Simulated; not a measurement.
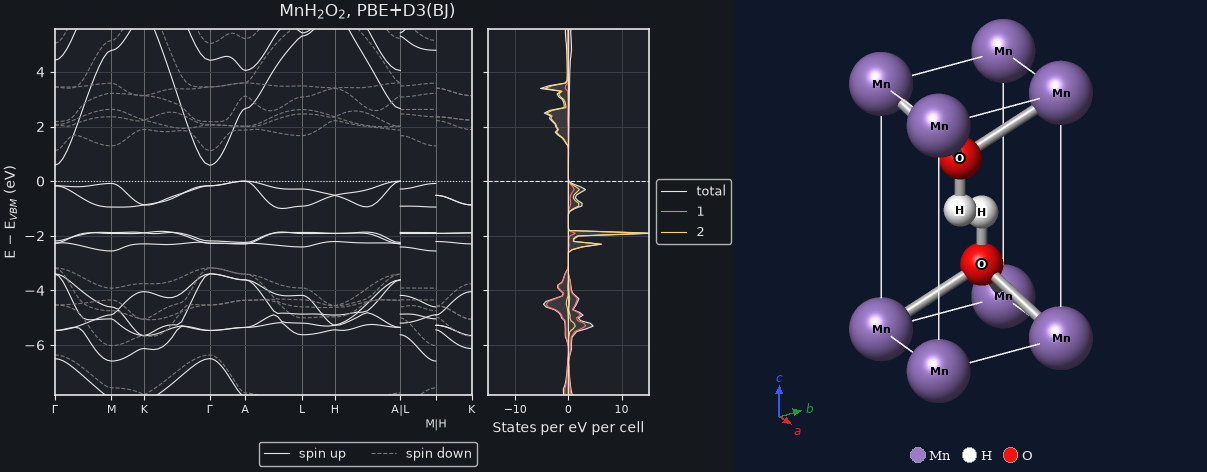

Band structure and density of states, beside the structure. Energies are counted from the top of the valence band. The partial curves are projected on Löwdin-orthogonalised atomic shells. Spin-down states are drawn negative.

The material is MnH$_{2}$O$_{2}$, space group P-3m1, 5 atoms in the cell.

DFT PBE+D3(BJ), scalar-relativistic, plane waves, PAW, spin-polarised, 12×12×8 k mesh, 420 eV cutoff.

> The numbered curves are projections. Which is which? The candidates: Mn 3d, O 2p.

1 is O 2p; 2 is Mn 3d.

> Is there a gap? Give its size, its kind and where the band edges lie.

The material is gapped. The gap along this path is 0.58 eV and indirect, from the valence-band top at A to the conduction-band bottom at Γ; the smallest direct gap is 0.75 eV, at Γ. The top filled level has spin up and the bottom empty one spin up.

Cost: the run behind this (5 atoms in its input, 2 SCF iterations) took 2.2 min of wall time on one thread (processor not recorded). The program was a development build.
